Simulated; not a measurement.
System: rocksalt CsI, space group Fm-3m, 2 atoms in the primitive cell, relaxed with r2SCAN; cubic a = 7.786 Å. Starting point: r2SCAN, built-in PAW set, no spin polarisation, no spin-orbit coupling, 4×4×4 k mesh, 500 eV cutoff, fixed occupations. Many-body step: G0W0 with empty bands 191, screening cutoff 80 eV and frequency treatment contour deformation.

In r2SCAN the smallest gap over these k points is 4.48 eV, with direct gaps of 4.48 eV at Γ, 4.96 eV at X and 6.35 eV at W.

What does G0W0 give?

Answer. Over the k points that were corrected, the smallest gap goes from 4.48 eV in r2SCAN (direct at Γ) to 6.18 eV in G0W0 (direct at Γ), a change of +1.70 eV (+38 %). Counted from the valence top, the lowest empty level moves by +1.70 eV at Γ, +1.93 eV at X and +1.99 eV at W; over the 8 points that were corrected the shifts run from +1.70 to +1.99 eV: a spread of 0.29 eV on a mean of 1.88 eV, so one scissor shift describes this level only roughly. The quasiparticle weight (renormalisation factor) lies between 0.81 and 0.86 for the top filled and first empty levels.

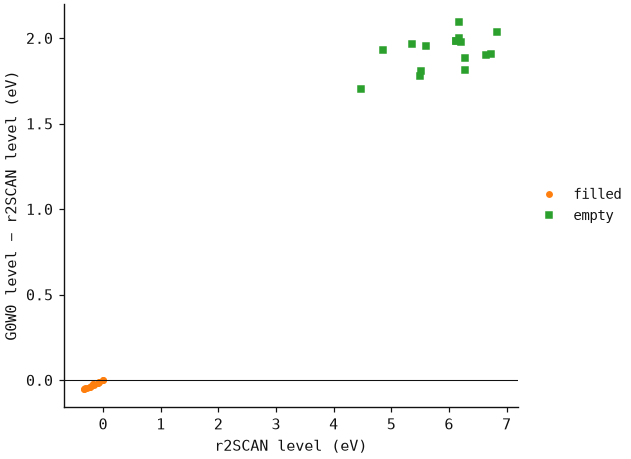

Change of each level from r2SCAN to G0W0 against its r2SCAN energy, both sets counted from their own valence top.

```csv
k point,r2SCAN direct gap (eV),G0W0 direct gap (eV)
Γ,4.48,6.18
X,4.96,6.90
W,6.35,8.38
```

Spin-orbit coupling is left out, which matters for Cs and I. The PAW data sets were made with another functional. The usual form of CsI is CsCl-type. Bands, cutoffs and mesh are finite, so these values aren't at the basis limit.

Timing: the run behind this (2 atoms in its input) took 71 s on 2 threads of Arm Neoverse N1, with a peak memory of 0.8 GiB. Launch command: `dft run input.yaml --threads 2 --pin off --max-ram 3686MiB --backend cpu --events-out ev --progress --plain --runs-dir out`. The host was shared, so the time is rough. The program was a development build.
